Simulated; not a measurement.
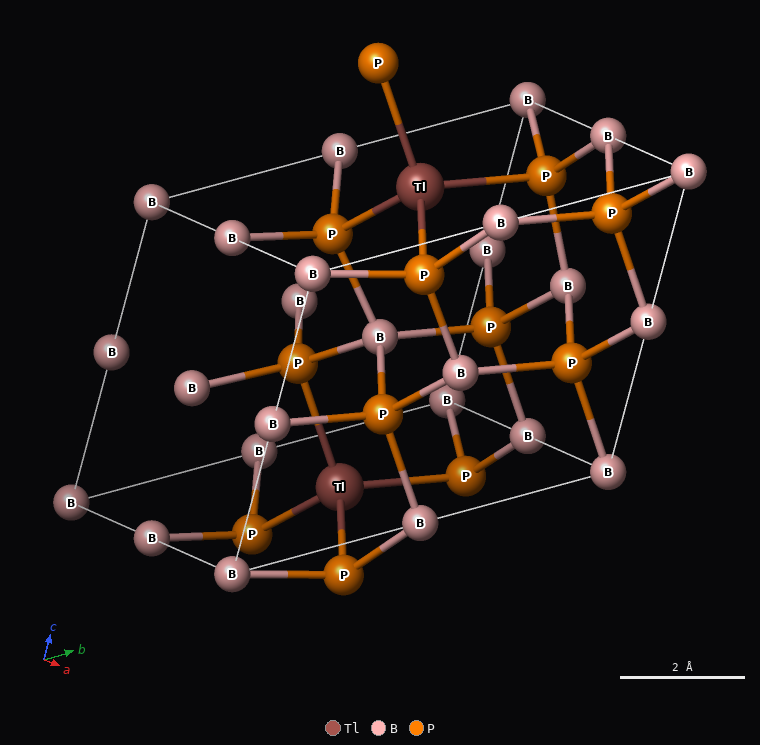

The input geometry (ball-and-stick view of the cell of the calculation, seen slightly off an axis; bonded neighbours outside the cell are drawn too).

# Geometry relaxation of TlB$_{7}$P$_{8}$ (charge +1) (part 1 of 2)

- system: TlB$_{7}$P$_{8}$ (defect cell, 16 atoms in the cell, total charge +1)
- method: DFT PBE, scalar-relativistic, plane waves, PAW, spin-polarised

The structure derives from a Materials Project entry. It belongs to a series of runs on one base structure; here: Tl on a B site (a), charge +1, atoms relaxed at the host's cell.

Output:
```
Engine: dft, x86_64-unknown-linux-gnu
Pseudopotentials: kind: paw
Pseudopotential: Tl, paw, valence charge 13, recommended cutoff 420 eV (normal), Tl.paw
Pseudopotential: B, paw, valence charge 3, recommended cutoff 420 eV (normal), B.paw
Pseudopotential: P, paw, valence charge 5, recommended cutoff 420 eV (normal), P.paw
Functional definition: PBE
  parameter kappa = 0.804
  parameter beta = 0.06672455060314922
  exchange = pbe_x(kappa = kappa, mu = beta*pi^2/3)
  correlation = pbe_c(beta = beta)
Crystal: 16 atoms, lattice volume = 188.168 Å³
Basis set: ecut = 420 eV, 3695 PW (Γ), exchange–correlation on 90×90×90 points (8 copies of the dense FFT grid, shifted against one another)
Bands: 53, of which v1, the nominal top of the filled ones, is band 37 counted from 1 (36 counted from 0)
Symmetry: 24 space group operations
Space group: F-43m (ITA 216), of the structure as read, at distance tolerance 5.7e-5 Å
Magnetic group: BNS 216.74 (UNI 1576), of the structure as read, at distance tolerance 5.7e-5 Å
k-points: 4 of 27 (time reversal used)
Non-local potential: Tl, projectors of the file, l = 0: 2, l = 1: 2, l = 2: 2, l = 3: 1
Non-local potential: B, projectors of the file, l = 0: 2, l = 1: 2, l = 2: 1
Non-local potential: P, projectors of the file, l = 0: 2, l = 1: 2, l = 2: 2
PAW form: soft (Blöchl's): semilocal exchange-correlation on the pseudo side does not see the compensation charge
PAW one-centre angular grid: Tl, 590 points (default); XC on 64 Gauss nodes
PAW one-centre angular grid: B, 110 points (default); XC on 64 Gauss nodes
PAW one-centre angular grid: P, 110 points (default); XC on 64 Gauss nodes
Initial density: superposition of atomic densities (chi_scale 0.1, normalization cell, long waves kept (reshape's long-wave potential 0.02 eV rms))
Starting moments: Σ|m| = 1 μB on 5 of 16 sites
Initial wavefunctions: pseudopotential atomic-orbital guess
Functional: x = pbe(κ = 0.804, μ = 0.2195149727645171), c = pbe(β = 0.06672455060314922)
SCF iter   1: F=—  HF=-18596.181088 eV  |F-HF|=—  |Δ(HF+E_count)|=         —  Δρ=4.43e-2 (↑4.39e-2 ↓4.43e-2)  dr2=1.61e1  dr2_m=2.09e-2  M=0.407 μB ∫|m|=0.413 μB  β_m=0.30  ethr=3.10e-3  ⟨swp⟩=8.0  Hψ=2105  notcnv=0  defer=14
preconditioner: auto → Resta (q_TF=auto, 2.330 Å⁻¹)  ε∞=4.8  [insulator: Δε(μ)=0.129 eV  Ē_g=11.865 eV  σ=0.010 eV  W_gap=0.68  n_scr=50 (ndim 8)  ℏωp=23.1 eV  f_vac=0.000  D(μ)=29.67/eV (n_scr^D=530)  ε∞_Penn≈4.8]
spin=Collinear: Resta preconditioning applied to the charge; magnetization (m = ρ↑ − ρ↓) channel mixes plain (no charge-response kernel on spin).
SCF iter   2: F=—  HF=-18592.994436 eV  |F-HF|=—  |Δ(HF+E_count)|=    3.19e0  Δρ=2.97e-2 (↑2.94e-2 ↓2.97e-2)  dr2=6.97e0  dr2_m=1.05e-2  M=0.407 μB ∫|m|=0.411 μB  β_m=0.30  ethr=3.10e-3  ⟨swp⟩=2.4  Hψ=751  notcnv=0  defer=77
SCF iter   3: F=—  HF=-18590.865686 eV  |F-HF|=—  |Δ(HF+E_count)|=    2.13e0  Δρ=8.49e-3 (↑8.02e-3 ↓8.49e-3)  dr2=4.97e-1  dr2_m=6.63e-3  M=0.333 μB ∫|m|=0.337 μB  β_m=0.30  ethr=3.10e-3  ⟨swp⟩=3.0  Hψ=748  notcnv=0  defer=77
SCF iter   4: F=—  HF=-18590.765095 eV  |F-HF|=—  |Δ(HF+E_count)|=   1.01e-1  Δρ=2.55e-3 (↑2.42e-3 ↓2.55e-3)  dr2=3.41e-2  dr2_m=3.38e-3  M=0.333 μB ∫|m|=0.336 μB  β_m=0.30  ethr=6.81e-4  ⟨swp⟩=3.0  Hψ=784  notcnv=0  defer=79
SCF iter   5: F=—  HF=-18590.774247 eV  |F-HF|=—  |Δ(HF+E_count)|=   9.15e-3  Δρ=1.69e-3 (↑1.69e-3 ↓1.55e-3)  dr2=7.80e-3  dr2_m=1.74e-3  M=0.333 μB ∫|m|=0.335 μB  β_m=0.30  ethr=4.67e-5  ⟨swp⟩=3.6  Hψ=727  notcnv=0  defer=78
SCF iter   6: F=—  HF=-18590.780555 eV  |F-HF|=—  |Δ(HF+E_count)|=   6.31e-3  Δρ=7.64e-4 (↑7.64e-4 ↓7.44e-4)  dr2=2.74e-4  dr2_m=8.88e-4  M=0.333 μB ∫|m|=0.335 μB  β_m=0.30  ethr=1.07e-5  ⟨swp⟩=2.8  Hψ=732  notcnv=0  defer=78
SCF iter   7: F=—  HF=-18590.781048 eV  |F-HF|=—  |Δ(HF+E_count)|=   4.93e-4  Δρ=5.44e-4 (↑5.35e-4 ↓5.44e-4)  dr2=1.13e-4  dr2_m=4.64e-4  M=0.333 μB ∫|m|=0.335 μB  β_m=0.30  ethr=3.76e-7  ⟨swp⟩=2.8  Hψ=614  notcnv=0  defer=78
Mixer restart at iter 7: flushing history
spin-set hold released at iteration 7 (site moments contracting): the magnetisation degrees of freedom join the quasi-Newton model from the next iteration; the mixer history was flushed
SCF iter   8: F=—  HF=-18590.781251 eV  |F-HF|=—  |Δ(HF+E_count)|=   2.03e-4  Δρ=3.98e-4 (↑3.86e-4 ↓3.98e-4)  dr2=5.52e-5  dr2_m=2.44e-4  M=0.333 μB ∫|m|=0.334 μB  β_m=0.65  ethr=1.55e-7  ⟨swp⟩=2.4  Hψ=598  notcnv=0  defer=78
SCF iter   9: F=—  HF=-18590.781534 eV  |F-HF|=—  |Δ(HF+E_count)|=   2.83e-4  Δρ=3.66e-5 (↑3.57e-5 ↓3.66e-5)  dr2=9.55e-7  dr2_m=1.99e-6  M=0.333 μB ∫|m|=0.334 μB  β_m=0.78  ethr=2.14e-8  ⟨swp⟩=19.6  Hψ=4226  notcnv=0
SCF iter  10: F=—  HF=-18590.781540 eV  |F-HF|=—  |Δ(HF+E_count)|=   5.90e-6  Δρ=1.18e-5 (↑1.18e-5 ↓1.12e-5)  dr2=1.33e-7  dr2_m=2.01e-7  M=0.333 μB ∫|m|=0.334 μB  β_m=0.89  ethr=1.31e-9  ⟨swp⟩=12.0  Hψ=2999  notcnv=0
SCF iter  11: F=-18590.781540 eV  HF=-18590.781540 eV  |F-HF|=2.39e-9  |Δ(HF+E_count)|=   6.53e-7  Δρ=1.31e-6 (↑1.16e-6 ↓1.31e-6)  dr2=4.32e-9  dr2_m=1.80e-9  M=0.333 μB ∫|m|=0.334 μB  ethr=1.83e-10  ⟨swp⟩=10.8  Hψ=2928  notcnv=0
SCF 1 converged in 11 iterations: F = -18590.781540 eV  dr2 = 4.32e-9
  greatest PAW one-centre occupation: 0.957 electrons in one spin orbital (limit 2), on the Tl atom at site 0 (counted from 0), in its partial waves of l = 2
relax step   1: F+E_penalty+E_count = -18590.78154016 eV  Δ(F+E_penalty+E_count) = +0.000e0 eV  max|allowed force component| = 5.172e-1 eV/Å  Δτ_max = 0.0000 Å  (11 SCF iters, dr2 threshold 1.56e-5 eV, accepted)
Initial density: handed on by an earlier stage of this run
Starting moments: Σ|m| = 1 μB on 5 of 16 sites; this step starts from the density that it was given
Initial wavefunctions: those handed on with the density
iter 1 solved again at ethr=1.16e-5 eV; its pass at ethr=3.10e-3 eV (dr2=8.44e-3 eV) is discarded
SCF iter   1: F=—  HF=-18590.855842 eV  |F-HF|=—  |Δ(HF+E_count)|=         —  Δρ=1.08e-3 (↑1.08e-3 ↓1.05e-3)  dr2=8.69e-3  dr2_m=2.11e-5  M=0.333 μB ∫|m|=0.334 μB  β_m=0.30  ethr=1.16e-5  ⟨swp⟩=2.8  Hψ=1535  notcnv=0  defer=81
preconditioner: auto → Resta (q_TF=auto, 2.330 Å⁻¹)  ε∞=5.0  [insulator: Δε(μ)=0.064 eV  Ē_g=11.526 eV  σ=0.010 eV  W_gap=0.56  n_scr=50 (ndim 8)  ℏωp=23.1 eV  f_vac=0.000  D(μ)=33.02/eV (n_scr^D=536)  ε∞_Penn≈5.0]
spin=Collinear: Resta preconditioning applied to the charge; magnetization (m = ρ↑ − ρ↓) channel mixes plain (no charge-response kernel on spin).
SCF iter   2: F=—  HF=-18590.854675 eV  |F-HF|=—  |Δ(HF+E_count)|=   1.17e-3  Δρ=7.59e-4 (↑7.59e-4 ↓7.31e-4)  dr2=3.88e-3  dr2_m=1.22e-5  M=0.333 μB ∫|m|=0.334 μB  β_m=0.60  ethr=1.16e-5  ⟨swp⟩=1.0  Hψ=343  notcnv=0  defer=81
SCF iter   3: F=—  HF=-18590.853871 eV  |F-HF|=—  |Δ(HF+E_count)|=   8.04e-4  Δρ=1.41e-4 (↑1.41e-4 ↓1.38e-4)  dr2=1.66e-4  dr2_m=6.10e-7  M=0.333 μB ∫|m|=0.334 μB  β_m=0.69  ethr=5.32e-6  ⟨swp⟩=2.9  Hψ=645  notcnv=0  defer=81
iter 4 did not close the SCF: its close was put off for a magnetic moment that had not settled (scf_convergence_deferred on its scf_iter line)
SCF iter   4: F=-18590.853858 eV  HF=-18590.853858 eV  |F-HF|=1.42e-7  |Δ(HF+E_count)|=   1.34e-5  Δρ=3.35e-5 (↑3.30e-5 ↓3.35e-5)  dr2=1.03e-5  dr2_m=1.43e-8  M=0.333 μB ∫|m|=0.334 μB  β_m=0.84  ethr=2.29e-8  ⟨swp⟩=17.6  Hψ=4025  notcnv=0
SCF iter   5: F=-18590.853860 eV  HF=-18590.853860 eV  |F-HF|=1.49e-7  |Δ(HF+E_count)|=   1.92e-6  Δρ=6.52e-6 (↑6.52e-6 ↓6.37e-6)  dr2=2.76e-7  dr2_m=4.31e-10  M=0.333 μB ∫|m|=0.334 μB  ethr=1.42e-8  ⟨swp⟩=10.0  Hψ=2979  notcnv=0
SCF 2 converged in 5 iterations: F = -18590.853860 eV  dr2 = 2.76e-7
  greatest PAW one-centre occupation: 0.958 electrons in one spin orbital (limit 2), on the Tl atom at site 0 (counted from 0), in its partial waves of l = 2
relax step   2: F+E_penalty+E_count = -18590.85385974 eV  Δ(F+E_penalty+E_count) = -7.232e-2 eV  max|allowed force component| = 2.076e-1 eV/Å  Δτ_max = 0.0295 Å  (5 SCF iters, dr2 threshold 1.67e-5 eV, accepted)
SCF iter   1: F=—  HF=-18590.860251 eV  |F-HF|=—  |Δ(HF+E_count)|=         —  Δρ=4.73e-4 (↑4.69e-4 ↓4.73e-4)  dr2=3.38e-3  dr2_m=2.28e-7  M=0.333 μB ∫|m|=0.334 μB  β_m=0.30  ethr=7.11e-6  ⟨swp⟩=3.8  Hψ=993  notcnv=0  defer=81
preconditioner: auto → Resta (q_TF=auto, 2.330 Å⁻¹)  ε∞=5.0  [insulator: Δε(μ)=0.066 eV  Ē_g=11.507 eV  σ=0.010 eV  W_gap=0.56  n_scr=50 (ndim 8)  ℏωp=23.1 eV  f_vac=0.000  D(μ)=33.02/eV (n_scr^D=536)  ε∞_Penn≈5.0]
spin=Collinear: Resta preconditioning applied to the charge; magnetization (m = ρ↑ − ρ↓) channel mixes plain (no charge-response kernel on spin).
SCF iter   2: F=—  HF=-18590.859704 eV  |F-HF|=—  |Δ(HF+E_count)|=   5.47e-4  Δρ=3.10e-4 (↑3.07e-4 ↓3.10e-4)  dr2=1.19e-3  dr2_m=1.35e-7  M=0.333 μB ∫|m|=0.334 μB  β_m=0.53  ethr=4.63e-6  ⟨swp⟩=1.0  Hψ=488  notcnv=0  defer=81
SCF iter   3: F=—  HF=-18590.859474 eV  |F-HF|=—  |Δ(HF+E_count)|=   2.30e-4  Δρ=5.57e-5 (↑5.57e-5 ↓5.40e-5)  dr2=1.69e-5  dr2_m=1.67e-8  M=0.333 μB ∫|m|=0.334 μB  β_m=0.69  ethr=1.63e-6  ⟨swp⟩=2.0  Hψ=505  notcnv=0  defer=81
SCF iter   4: F=-18590.859470 eV  HF=-18590.859470 eV  |F-HF|=6.22e-9  |Δ(HF+E_count)|=   3.70e-6  Δρ=8.66e-6 (↑8.66e-6 ↓8.53e-6)  dr2=5.19e-7  dr2_m=8.66e-10  M=0.333 μB ∫|m|=0.334 μB  ethr=3.69e-9  ⟨swp⟩=16.9  Hψ=3618  notcnv=0
SCF 3 converged in 4 iterations: F = -18590.859470 eV  dr2 = 5.19e-7
relax step   3: F+E_penalty+E_count = -18590.85947015 eV  Δ(F+E_penalty+E_count) = -5.610e-3 eV  max|allowed force component| = 3.629e-2 eV/Å  Δτ_max = 0.0065 Å  (4 SCF iters, dr2 threshold 2.69e-6 eV, accepted)
SCF iter   1: F=—  HF=-18590.859669 eV  |F-HF|=—  |Δ(HF+E_count)|=         —  Δρ=1.29e-4 (↑1.29e-4 ↓1.29e-4)  dr2=2.31e-4  dr2_m=1.37e-8  M=0.333 μB ∫|m|=0.334 μB  β_m=0.30  ethr=2.69e-6  ⟨swp⟩=2.8  Hψ=852  notcnv=0  defer=81
preconditioner: auto → Resta (q_TF=auto, 2.330 Å⁻¹)  ε∞=5.0  [insulator: Δε(μ)=0.066 eV  Ē_g=11.506 eV  σ=0.010 eV  W_gap=0.56  n_scr=50 (ndim 8)  ℏωp=23.1 eV  f_vac=0.000  D(μ)=33.02/eV (n_scr^D=536)  ε∞_Penn≈5.0]
spin=Collinear: Resta preconditioning applied to the charge; magnetization (m = ρ↑ − ρ↓) channel mixes plain (no charge-response kernel on spin).
SCF iter   2: F=—  HF=-18590.859633 eV  |F-HF|=—  |Δ(HF+E_count)|=   3.62e-5  Δρ=8.39e-5 (↑8.39e-5 ↓8.39e-5)  dr2=7.78e-5  dr2_m=8.49e-9  M=0.333 μB ∫|m|=0.334 μB  β_m=0.52  ethr=3.16e-7  ⟨swp⟩=1.0  Hψ=488  notcnv=0  defer=81
SCF iter   3: F=—  HF=-18590.859675 eV  |F-HF|=—  |Δ(HF+E_count)|=   4.22e-5  Δρ=1.73e-5 (↑1.73e-5 ↓1.67e-5)  dr2=1.61e-6  dr2_m=1.43e-9  M=0.333 μB ∫|m|=0.334 μB  β_m=0.69  ethr=1.07e-7  ⟨swp⟩=2.0  Hψ=509  notcnv=0  defer=81
SCF iter   4: F=-18590.859675 eV  HF=-18590.859675 eV  |F-HF|=6.14e-9  |Δ(HF+E_count)|=   2.26e-7  Δρ=2.98e-6 (↑2.98e-6 ↓2.90e-6)  dr2=7.29e-8  dr2_m=5.83e-11  M=0.333 μB ∫|m|=0.334 μB  ethr=1.37e-10  ⟨swp⟩=13.2  Hψ=3199  notcnv=0
SCF 4 converged in 4 iterations: F = -18590.859675 eV  dr2 = 7.29e-8
relax step   4: F+E_penalty+E_count = -18590.85967488 eV  Δ(F+E_penalty+E_count) = -2.047e-4 eV  max|allowed force component| = 3.210e-3 eV/Å  Δτ_max = 0.0014 Å  (4 SCF iters, accepted)
```

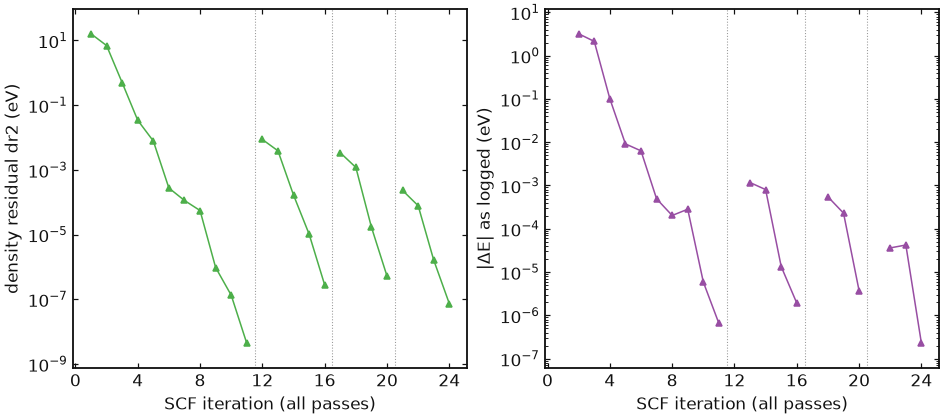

Convergence of the self-consistent field: density residual dr2 and size of the energy change against the SCF iteration. The dotted lines part the SCF passes of the relaxation: geometry steps, rejected trials and re-solves on a re-selected basis. The passes take 11, 5, 4 and 4 iterations.

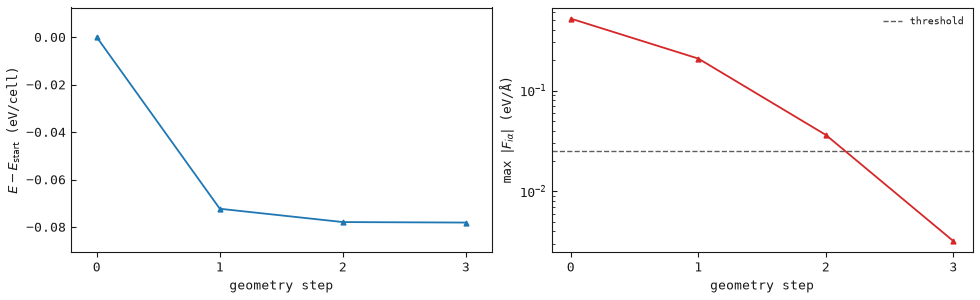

Progress of the relaxation, step by step (the first geometry is step 0 here and step 1 in the log).

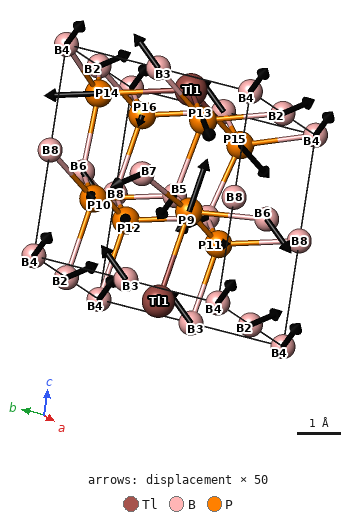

The starting structure with the displacements as black arrows, magnified 50 times (ball-and-stick view of the cell of the calculation, seen at an oblique angle). Over 3 geometry steps the energy falls by 78.1 meV per cell of the calculation. Largest force component: 0.52 eV/Å at the start, 0.0032 eV/Å at the end. The largest moves, 0.027 Å, are those of P9, P13, P14 and P15. By element the largest moves are P 0.027 Å, B 0.021 Å. Tl stays in place. The cell doesn't change. Distances before and after: Tl1–P13 2.240 → 2.267 Å, B2–P10 1.972 → 1.962 Å, B2–P13 1.897 → 1.906 Å, B8–P10 1.961 → 1.955 Å. Among the angles that change: P13–B2–P14 94.0° → 91.5°. (Atoms are counted from 1 in the order of the input.)

```
SCF converged after 4 iterations
Magnetization: 0.3333 μB (36.6667 up, 36.3333 down)
Absolute magnetization: 0.3347 μB (∫|ρ↑−ρ↓|, with the PAW one-centre terms)
Spin contamination: 0.0001 ħ² per cell (⟨S²⟩ above its minimum at these occupations)
Per-site moments (μB) at R_I (Å): [(0.020147268202894583, 0.9349787077067439), (0.00490972225378484, 0.7862121361266293), (0.004909722253784827, 0.7862121361266293), (0.004909722253784872, 0.7862121361266291), (0.004909722253784836, 0.7862121361266288), (0.004909722253784896, 0.7862121361266293), (0.004909722253784852, 0.7862121361266291), (-0.00012238445062770094, 0.8065287329062691), (0.02168650453253511, 0.7862121361266288), (0.0024817716428797926, 0.8065287329062697), (0.0024817716428798676, 0.8065287329062704), (0.0024817716428798347, 0.8065287329062701), (0.02168650453253523, 0.7862121361266292), (0.021686504532535223, 0.7862121361266291), (0.021686504532535202, 0.7862121361266291), (0.0024817716428798316, 0.8065287329062691)]
Free energy (F): -18590.859675 eV
Harris-Foulkes:  -18590.859675 eV  (|F-HF|=6.14e-9)
Internal energy: -18590.858024 eV  (E = F + TS)
E sigma→0 (E₀):  -18590.858849 eV
Entropy (-TS):   -0.001651 eV (-0.103 meV/atom)
Fermi energy:    11.514495 eV
--- Per-component energies (eV) ---
  E_band       = 244.594758
  E_kinetic    = 1274.589727
  E_local      = -1521.245470  (includes V_loc(G=0)·N_el)
  E_nonlocal   = 666.802628
  E_hartree    = 544.356897
  E_xc         = -956.745504
  E_vxc        = -908.056258  (∫ρ·V_xc dr)
  E_paw        = -15272.389314  (= ΣΔE_a)
  E_vpaw       = -356.209574  (= ΣTr[D̂ρ^β])
  E_aug_tail   = 0.000040  (compensation charges beyond the density's cutoff)
  E_ewald      = -3326.227028
  E_smearing   = -0.001651  (= −TS)
  E_closure    = 0.000000  (closes the sum)
  E_deformation_potential = 17.814950  (in the stress; not in F)
  Σ components = -18590.859675   (vs F -18590.859675, Δ=0.00e0)
--- Forces (eV/Å), atoms counted from 1 ---
  atom   1  Tl    -0.00000000    -0.00000000     0.00000000
  atom   2  B     -0.00000000    -0.00000000    -0.00003898
  atom   3  B      0.00003898     0.00000000     0.00000000
  atom   4  B     -0.00000000    -0.00003898    -0.00000000
  atom   5  B     -0.00000000     0.00003898     0.00000000
  atom   6  B     -0.00003898    -0.00000000    -0.00000000
  atom   7  B     -0.00000000     0.00000000     0.00003898
  atom   8  B     -0.00000000    -0.00000000     0.00000000
  atom   9  P     -0.00082543     0.00082543     0.00082543
  atom  10  P      0.00321024    -0.00321024     0.00321024
  atom  11  P     -0.00321024    -0.00321024    -0.00321024
  atom  12  P      0.00321024     0.00321024    -0.00321024
  atom  13  P      0.00082543     0.00082543    -0.00082543
  atom  14  P     -0.00082543    -0.00082543    -0.00082543
  atom  15  P      0.00082543    -0.00082543     0.00082543
  atom  16  P     -0.00321024     0.00321024     0.00321024
  max |Σ_I F_I| component: 4.46e-16 eV/Å
```

Run time: the PBE relaxation behind this (16 atoms in its input) needed 6.5 s of wall time on 4 threads of Intel Xeon 6975P-C (Granite Rapids), with a peak memory of 0.63 GiB. The command was `dft run input.yaml --threads 4 --pin off --max-ram 8192MiB --backend cpu --events-out ev --progress --plain --runs-dir out`. The machine was shared, so the time is rough. The program was a development build.
